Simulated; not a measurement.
Here is a crystal structure:

```
Zr Ge
1.0
     3.79427    0.00000    0.00000
     0.00000   14.92228    0.00000
     0.00000    0.00000    3.76381
Zr Ge
4 8
Direct
  0.00000 0.10458 0.25000
  0.50000 0.39542 0.75000
  0.50000 0.60458 0.25000
  0.00000 0.89542 0.75000
  0.50000 0.24981 0.25000
  0.00000 0.25019 0.75000
  0.00000 0.44049 0.25000
  0.50000 0.05951 0.75000
  0.00000 0.74981 0.25000
  0.50000 0.75019 0.75000
  0.50000 0.94049 0.25000
  0.00000 0.55951 0.75000
```

Say what kind of structure these coordinates give.

It has the composition ZrGe$_{2}$. The structure has Cmcm (No. 63) symmetry and a base-centred orthorhombic lattice. Cell content 4 Zr, 8 Ge; Z = 4. The Zr atoms are each bonded to ten Ge at 2.76 to 3.10 Å. Ge takes two kinds of site: 4c with four Zr and four Ge (2.87 to 2.88 Å to Zr, 2.67 Å to Ge); 4c with six Zr and two Ge (2.76 to 3.10 Å to Zr, 2.59 Å to Ge). Some metal-metal contacts may not be counted. The bonds build a three-dimensional framework.

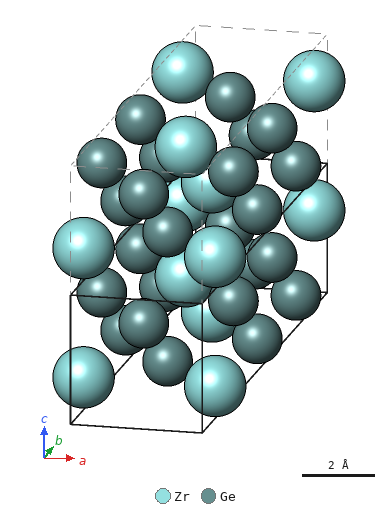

A spheres-only picture of a crystal structure, seen slightly off an axis. Shown are 1×1×2 repeats of the conventional unit cell, one of them outlined in solid lines.

Its origin is a structure as deposited in the Crystallography Open Database. Earlier steps of the study may have refined or changed the cell and positions. It went into a calculation with the program.

Timing: a run of the PBEsol single point behind this (12 atoms in its input) took 1.8 min (wall time) on one thread of Intel Xeon 6975P-C (Granite Rapids), with a peak memory of 1.6 GiB. The command was `dft run input.yaml --threads 1 --pin off --max-ram 2560MiB --backend cpu --events-out ev --progress --plain --runs-dir out`. The host was shared, and the program was a development build.
